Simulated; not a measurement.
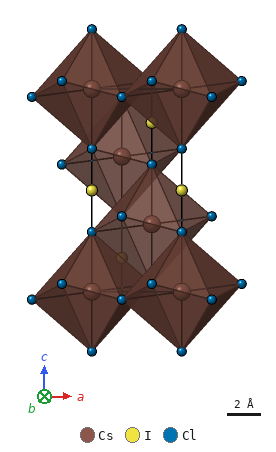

Starting structure of solid CsICl$_{2}$ (set up in R-3m). Style: polyhedral. Shown: the conventional cell (3 times the calculation's cell), along the b axis. Lengths and directions refer to the drawn axes.

These are results of an electronic-structure code, DFT PBE, scalar-relativistic, plane waves, PAW, not measurements.

Input file:
```yaml
crystal:
  lattice:
    - [3.18372464, 1.83812428, 4.14586306]
    - [-3.18372464, 1.83812428, 4.14586306]
    - [0.0, -3.67624855, 4.14586306]
  atoms:
    - { symbol: Cs, position: [0.0, 0.0, 0.0] }
    - { symbol: I, position: [0.5, 0.5, 0.5] }
    - { symbol: Cl, position: [0.70555472, 0.70555472, 0.70555472] }
    - { symbol: Cl, position: [0.29444528, 0.29444528, 0.29444528] }
basis:
  ecutwfc: 420
kpoints:
  mp_grid: { grid: [6, 6, 6] }
hamiltonian:
  xc: pbe
scf:
  occupations: { method: gaussian, width: 0.02 }
output:
  forces: true
  stress: true
  eigenvalues: true
  write_density: true
  write_potential: true
  elf: true
  volumetric_format: npy
relax:
  adjacent_minimum: "off"
  f_tol: 0.01
  max_steps: 80
  cell: { stress_tol: 0.05 }
```

Launched with:
```bash
dft run input.yaml --threads 1 --pin off --max-ram 2048MiB --backend cpu --events-out ev --progress --plain --runs-dir out
```

Question: What does the optimiser find from here?

Answer: The largest moves relative to the cell, 0.037 Å, are those of Cl3 and Cl4. Cl4 goes along +c. I and Cs stay in place. Cell: a = b 6.367 → 6.533 Å (+2.6 %), c 12.438 → 12.700 Å (+2.1 %). Volume +7.5 %. Among the contacts that change: Cs1–Cl3 3.662 → 3.776 Å, Cs1–Cl3 (another image) 3.708 → 3.799 Å, I2–Cl3 2.557 → 2.574 Å. The space group stays R-3m (No. 166). After 3 accepted moves (4 points after the start) the energy has fallen by 5.9 meV per atom. The largest force component goes from 0.077 to 0.002 eV/Å. The pressure goes from 0.85 to 0.00 GPa. At 1 point the geometry stayed and the basis and grid were re-selected for the new cell (energy shift of 0.1 meV per atom at most each time).

After the run, drawn alike:

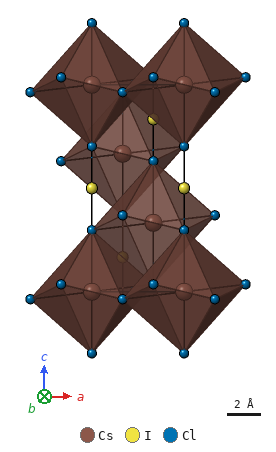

Cost: the PBE cell relaxation behind this (4 atoms in its input) needed 42 s on one thread of Arm Neoverse V1, with a peak memory of 0.46 GiB. The host was shared with other jobs. The program was a development build.
